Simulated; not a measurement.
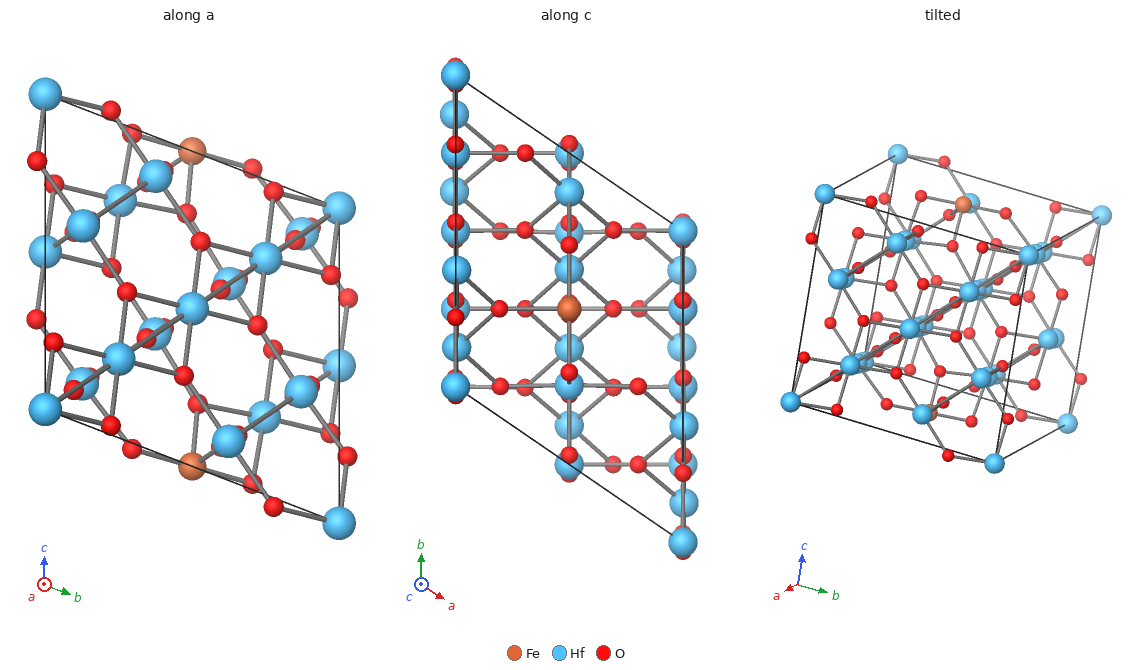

Crystal structure, ball-and-stick style, seen along the a axis, along the c axis and slightly off an axis. The wireframe shows the simulation cell.

- Formula: Hf15FeO32.
- The lattice is face-centred orthorhombic and the space group Fmmm (No. 69).
- Atoms per cell: 48 (15 Hf, 1 Fe, 32 O).

The initial geometry was a structure listed in the Materials Project, repeated into a supercell with a point defect put in. The atoms were relaxed in a fixed cell with DFT PBEsol, scalar-relativistic, plane waves, PAW.

Cost: the PBEsol relaxation behind this (48 atoms in its input) took 5 min of wall time on 4 threads of AMD EPYC (Zen 3), with a peak memory of 3.8 GiB. The host was shared, and the program was a development build.
